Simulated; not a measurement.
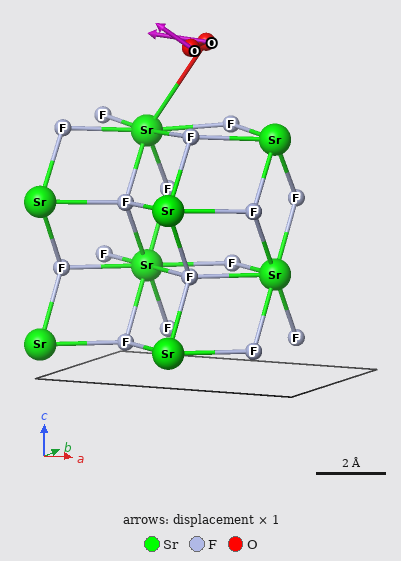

This is a constrained relaxation of a slab of composition Sr₄OF₈ (cut from the Fm-3m phase). The starting structure is drawn; purple arrows show the displacements, at their true length.

Style: ball-and-stick. Shown: the cell of the calculation, outlined in the plane, without the vacuum (origin shifted), from a free direction.

Case: 1 O2 a cell, flat, over a top F site. The slab is the (1 1 0) face of SrF2 with O2 on it. 12 atoms are held fixed.

These are results of an electronic-structure code, DFT PBE, scalar-relativistic, plane waves, PAW, not measurements.

The input:
```yaml
crystal:
  lattice:
    - [8.282426145, 0.0, 0.0]
    - [0.0, 5.8565596918, 0.0]
    - [0.0, 0.0, 24.2118196087]
  atoms:
    - { symbol: Sr, position: [0.25, 0.5, 0.3304171322] }
    - { symbol: Sr, position: [0.75, 0.5, 0.3304171322] }
    - { symbol: F, position: [0.5, 0.75, 0.3304171322] }
    - { symbol: F, position: [0.0, 0.75, 0.3304171322] }
    - { symbol: F, position: [0.5, 0.25, 0.3304171322] }
    - { symbol: F, position: [0.0, 0.25, 0.3304171322] }
    - { symbol: Sr, position: [0.5, 0.0, 0.4159376164] }
    - { symbol: Sr, position: [0.0, 0.0, 0.4159376164] }
    - { symbol: F, position: [0.75, 0.25, 0.4159376164] }
    - { symbol: F, position: [0.25, 0.25, 0.4159376164] }
    - { symbol: F, position: [0.75, 0.75, 0.4159376164] }
    - { symbol: F, position: [0.25, 0.75, 0.4159376164] }
    - { symbol: Sr, position: [0.75, 0.5, 0.5048154158] }
    - { symbol: Sr, position: [0.25, 0.5, 0.5048154158] }
    - { symbol: F, position: [0.0, 0.749168375, 0.5013078247] }
    - { symbol: F, position: [0.5, 0.749168375, 0.5013078247] }
    - { symbol: F, position: [0.0, 0.250831625, 0.5013078247] }
    - { symbol: F, position: [0.5, 0.250831625, 0.5013078247] }
    - { symbol: Sr, position: [0.0, 0.0, 0.5808291823] }
    - { symbol: Sr, position: [0.5, 0.0, 0.5808291823] }
    - { symbol: F, position: [0.25, 0.2347801408, 0.5864078504] }
    - { symbol: F, position: [0.75, 0.2347801408, 0.5864078504] }
    - { symbol: F, position: [0.25, 0.7652198592, 0.5864078504] }
    - { symbol: F, position: [0.75, 0.7652198592, 0.5864078504] }
    - { symbol: O, position: [0.7396082545, 0.9755659036, 0.695445504], spin: 2.0 }
    - { symbol: O, position: [0.75, 0.7652198592, 0.695445504] }
basis:
  ecutwfc: 420
kpoints:
  mp_grid: { grid: [2, 3, 1] }
hamiltonian:
  xc: pbe
scf:
  occupations: { method: gaussian, width: 0.05 }
output:
  forces: true
  eigenvalues: true
  populations: true
  write_density: true
  write_potential: true
  elf: true
  volumetric_format: npy
magnetization:
  spin_polarized: true
relax:
  adjacent_minimum: "off"
  f_tol: 0.04
  max_steps: 100
  constraints: [{ sites: [0, 1, 2, 3, 4, 5, 6, 7, 8, 9, 10, 11] }]
efield:
  axis: 3
  dipole_correction: true
  ramp_width: 0.04
```

Launched with:
```bash
dft run input.yaml --threads 4 --pin off --max-ram 10240MiB --backend cpu --events-out ev --progress --plain --runs-dir out
```

### Describe the change and its energy.

The largest move is that of O25, 1.75 Å at 82° to the normal (+c side). Largest moves by element: O 1.75 Å, F 0.01 Å, Sr 0.01 Å. The lattice vectors keep their values. Some distances before and after: Sr20–O25 3.415 → 3.166 Å, O25–O26 1.235 → 1.216 Å, Sr20–F24 2.489 → 2.496 Å, F10–Sr14 2.603 → 2.607 Å. After 20 accepted moves (25 points after the start) the energy has fallen by 0.118 eV per cell of the calculation. The largest force component left free by the constraints goes from 0.9 to 0.03 eV/Å. The line search rejected the trial steps at points 6, 8, 20 of the run, counted from 0. 2 steps only repeated the SCF at the same geometry. The forces were under the threshold at step 7 (counted from 0), but the run went on from there. Cost: 19 min on 4 threads of Arm Neoverse V2, on a shared host, peak memory 3.3 GiB.

Limits of the set-up: the periodic images lie only 5.9 Å apart, so the values are limited by the cell's size.
